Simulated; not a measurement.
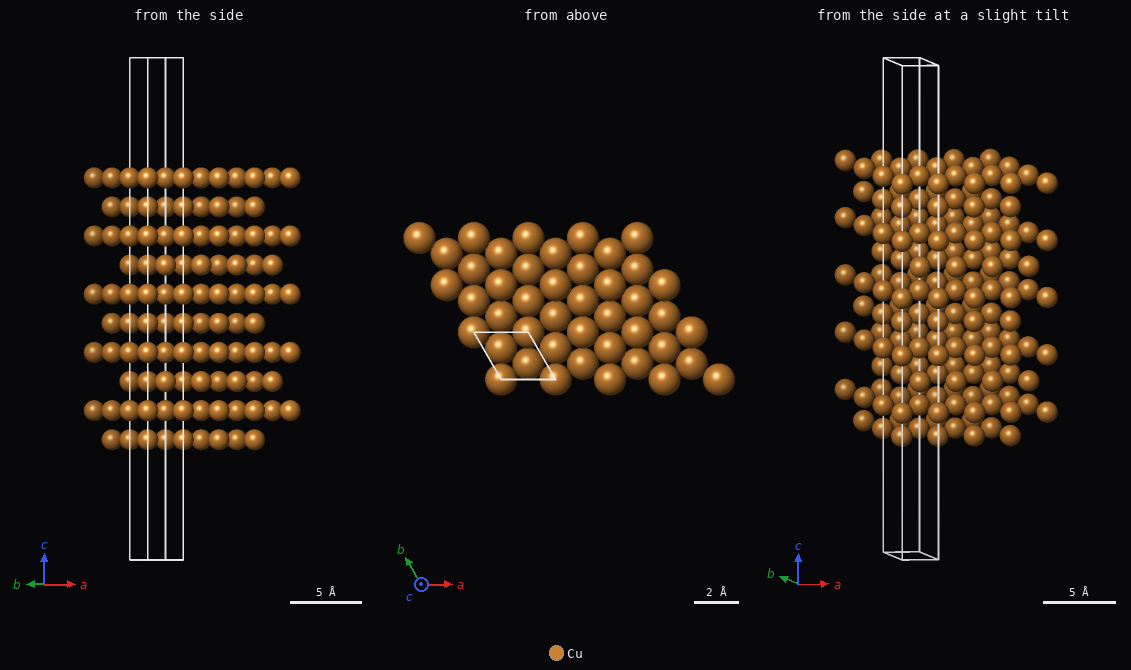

A spheres-only picture of a periodic slab, seen from the side, from above and from the side at a slight tilt. The surface normal points up in side views; the box is the simulation cell. 4×3 cells are drawn in the plane, with atoms at the edges repeated.

The cell holds 10 Cu. The slab was cut from bulk Cu (P6_3/mmc).

> Give the thickness from the bottom atom to the top atom.

About 19 Å from the lowest to the highest atom, with about 17 Å of vacuum to the next image.

> Count the planes and say what each contains, starting at the top.

Ten planes: Cu / Cu / Cu / Cu / Cu / Cu / Cu / Cu / Cu / Cu.

> Index the surface.

(0 0 1).

Electronic-structure method: DFT PBEsol, scalar-relativistic, plane waves, PAW. Parameters: plane-wave cutoff 420 eV, a 12×12×1 sampling of the Brillouin zone, Gaussian smearing of 0.1 eV, no spin polarisation.

> Estimate the work function for the two faces.

5.02 eV on both faces.

The model was built from a structure based on an entry of the Materials Project, from which, or from its relaxed cell, a slab was cut. The atoms were relaxed in a fixed cell with the program, DFT PBEsol, scalar-relativistic, plane waves, PAW, but for five held in place.

A run of the PBEsol relaxation behind this (10 atoms in its input) needed 21 s of wall time on 2 threads of AMD EPYC 9R45 (Zen 5), with a peak memory of 0.77 GiB. Command: `dft run input.yaml --threads 2 --pin off --max-ram 5120MiB --backend cpu --events-out ev --progress --plain --runs-dir out`. The host was shared, and the program was a development build.
